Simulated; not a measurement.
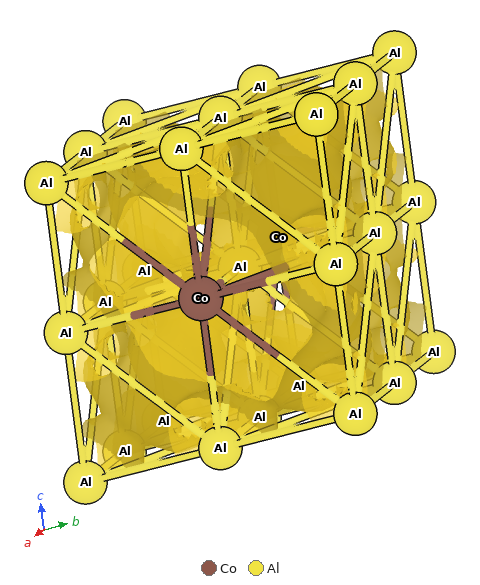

Figure 1: Al₇Co (distorted or defective cell). Isosurface of the electron localisation function at 0.55 (yellow), seen slightly off an axis. Core shells and regions of very low density are left out. Sticks mark near contacts.

The program warned that a starting moment wasn't kept; spin-polarised, but the moments vanished.

All numbers below come from an electronic-structure code, DFT PBE, scalar-relativistic, plane waves, PAW.

In a PAW calculation such maps are meaningful between the atoms, not at the nuclei.

Where are the electrons localised?

Answer. At this value the surface marks out one network that runs through the whole crystal, counted in one cell of 8 atoms. Regions shared between cells count once.

Values along some short contacts:
Al–Co (2.86 Å): the ELF is about 0.45 at the midpoint. Al–Al (2.86 Å): the ELF peaks at about 0.65 between the atoms.

Does the calculation give a band gap?

Answer. It is metallic or semimetallic at this level of theory: no gap opens.

Timing: a run of the PBE relaxation behind this (8 atoms in its input) took 8.3 s of wall time on 4 threads of Arm Neoverse N1, with a peak memory of 0.51 GiB. The host was shared with other jobs. The program was a development build.
